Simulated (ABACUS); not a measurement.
**Energy of EuP along an even scaling of the cell**

System: EuP (2 atoms in the cell).
Method: Kohn-Sham DFT of a periodic cell, PBE, PseudoDojo NC SR 0.4.1 PBE standard, lanthanides 3+ (f in core), spin-polarised (ABACUS 3.10.1).

The 7 runs differ only in the geometry, by an even scaling of the cell at fixed fractional positions. The structure derives from a Materials Project entry.

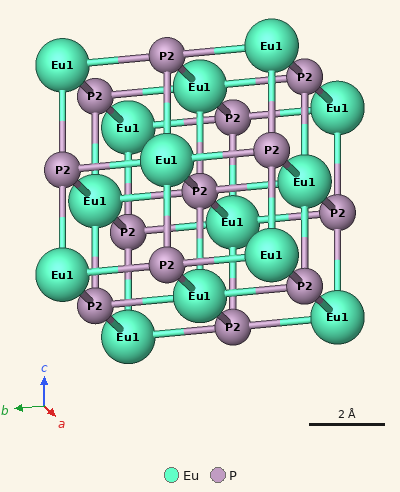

Figure 1. The structure of run 4 (ball-and-stick view of the cell 4 times as large as that of the calculation, set on its symmetry axes, seen at an oblique angle; atoms are numbered from 1 in the order of the input).

**Input of run 4**
```
INPUT_PARAMETERS
suffix              EuP
calculation         scf
basis_type          pw
pseudo_dir          ./
symmetry            1
dft_functional      pbe
ecutwfc             50
pseudo_rcut         10
nspin               2
nbands              12
ks_solver           dav
smearing_method     fd
smearing_sigma      0.00367493
scf_thr             1e-08
scf_nmax            100
mixing_type         broyden
mixing_beta         0.4
cal_force           1
cal_stress          1
kpar                4
```

**File STRU of run 4**
```
ATOMIC_SPECIES
Eu 151.9640 Eu.upf
P 30.9738 P.upf

LATTICE_CONSTANT
1.8897261246

LATTICE_VECTORS
0.0000000000 2.9580733393 2.9580733393
2.9580733393 0.0000000000 2.9580733393
2.9580733393 2.9580733393 0.0000000000

ATOMIC_POSITIONS
Direct

Eu
0.0
1
0.0000000000 0.0000000000 0.0000000000 1 1 1 mag 0

P
0.0
1
0.5000000000 0.5000000000 0.5000000000 1 1 1 mag 0
```

**File KPT of run 4**
```
K_POINTS
0
Gamma
8 8 8 0 0 0
```

Command:
```bash
OMP_NUM_THREADS=1 mpirun -np 4 abacus > log
```

Run 3 differs from it as follows:
```diff
-0.0000000000 2.9580733393 2.9580733393
-2.9580733393 0.0000000000 2.9580733393
-2.9580733393 2.9580733393 0.0000000000
+0.0000000000 2.9382198999 2.9382198999
+2.9382198999 0.0000000000 2.9382198999
+2.9382198999 2.9382198999 0.0000000000
```

**Results, with one run withheld**

| run | volume per atom (Å³) | free energy per atom, from the lowest run given (meV) | pressure (GPa) |
| --- | --- | --- | --- |
| 1 | 24.331 | 0.00 | −1.85 |
| 2 | 24.848 | 8.44 | −3.37 |
| 3 | 25.366 | ? | ? |
| 4 | 25.884 | 38.82 | −5.96 |
| 5 | 26.401 | 59.85 | −7.06 |
| 6 | 26.919 | 84.23 | −8.04 |
| 7 | 27.437 | 111.63 | −8.93 |

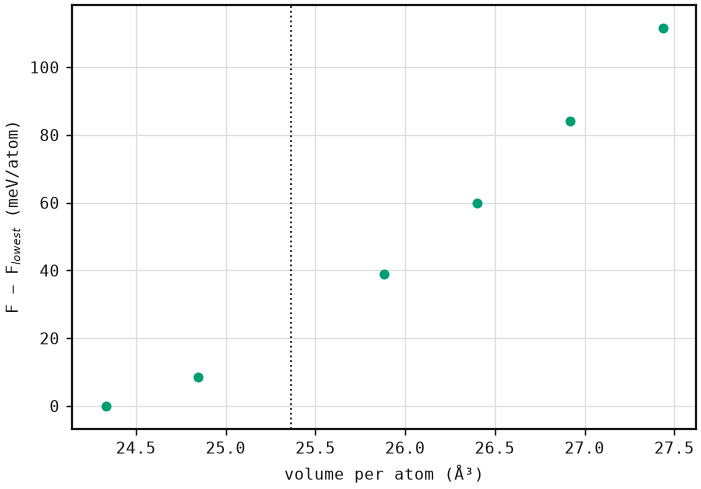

Figure 2. Free energy per atom of the runs given; the dotted line marks run 3.

Fit the runs given and predict run 3.

A cubic polynomial in V^(−2/3) (the Birch–Murnaghan form), fitted to the 6 runs given, misses them by at most 0.02 meV per atom. With x = V^(−2/3) − 0.11414 Å⁻², it reads F = 40.652 − 12886 x + 9.4324e+05 x² + 3.5821e+05 x³ (meV per atom). At run 3 it gives 21.54 meV per atom, and the run itself gives 21.54. The slope of the fit gives a pressure −dF/dV of −4.73 GPa there, and the run prints −4.74 GPa. The fit has no minimum inside this range.

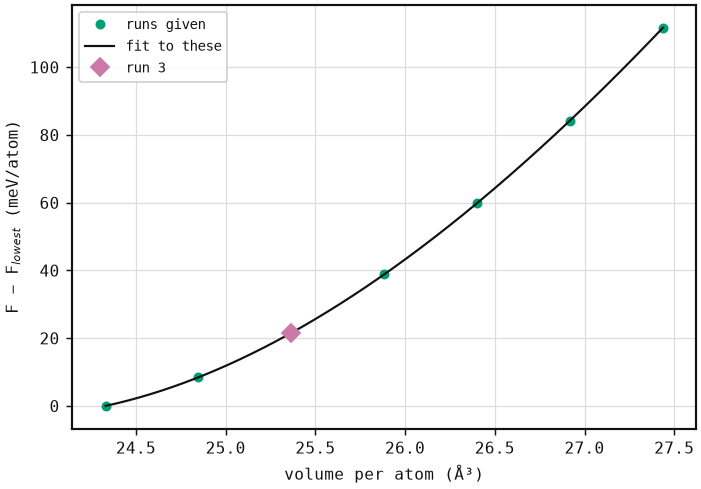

Figure 3. The fit and the withheld run.

**Some lines of the output (run 3)**
```
[...]
 E_Fermi        0.6507325693         8.8536708163
 E_Fermi        0.6512084966         8.8601461403
 E_Fermi        0.6475817838         8.8108021801
 E_Fermi        0.6480625165         8.8173428843
 E_Fermi        0.6484045523         8.8219965201
 E_Fermi        0.6486814416         8.8257637920
 E_Fermi        0.6486846731         8.8258077590
 E_Fermi        0.6486579521         8.8254442011
 E_KS(sigma->0) -95.8173199245       -1303.6615180622
 E_Fermi        0.6486637181         8.8255226520
 final etot is -1303.6626808 eV
 EFERMI = 8.825522652 eV
 TOTAL-PRESSURE: -47.359648 KBAR
 !FINAL_ETOT_IS -1303.6626807738675780 eV
```

Notes: Points of doubt noted for this run: f electrons in core.

Timing: 7 timed runs behind this (PBE equation of state; inputs of 2 atoms) took 7 to 10 s of wall time each (median 8 s), on 4 MPI ranks of Intel Xeon Platinum 8581C (Emerald Rapids). The hosts were shared with other jobs, which can slow a run.
